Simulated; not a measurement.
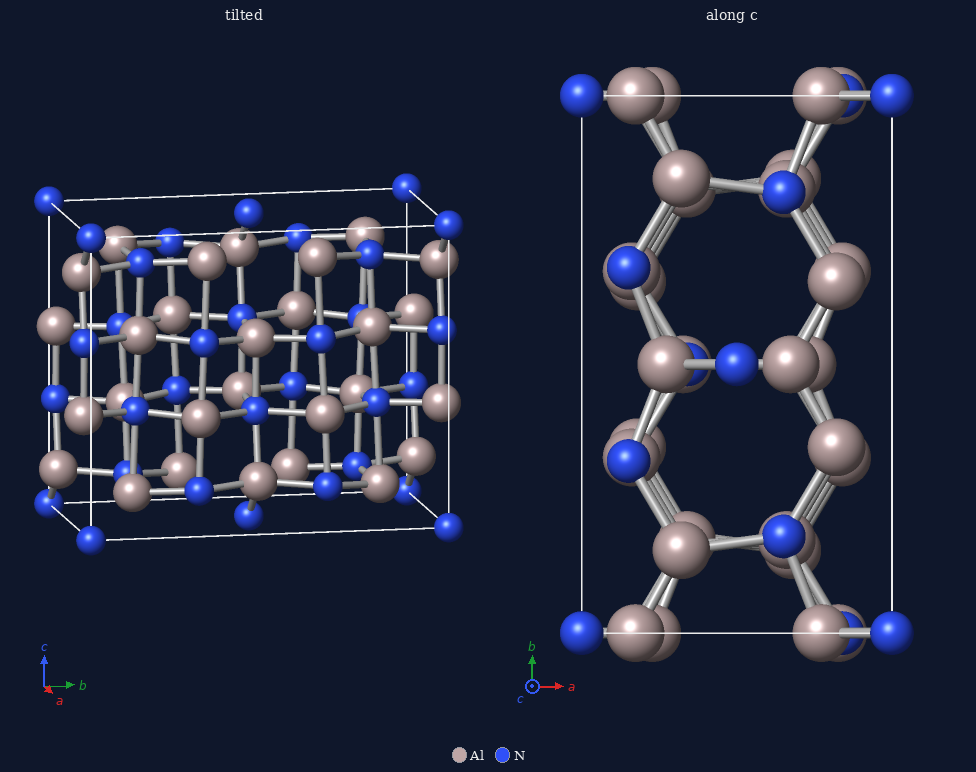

Ball-and-stick drawing of the structure, looking slightly off an axis and along the c axis. The parallelepiped is the conventional unit cell.

Explain the picture.

The material is Al$_{12}$N$_{11}$. Space group C2/m (No. 12), lattice base-centred monoclinic. Cell content 24 Al, 22 N; Z = 2. Within bonding distance, the neighbour counts come to Al 4 to 5 (mean 4.3) and N 2 to 5 (mean 4.7). Some metal-metal contacts may not be counted. The bonds build a three-dimensional framework.

The model was built from a structure listed in the Materials Project. Later steps of the study changed the cell or its atoms. The atoms were relaxed in a fixed cell with DFT PBE, scalar-relativistic, plane waves, PAW.

Cost: the PBE relaxation behind this (23 atoms in its input) took 60 s of wall time on 4 threads of Intel Xeon Platinum 8375C (Ice Lake), with a peak memory of 0.95 GiB. The host was shared with other jobs. The program was a development build.
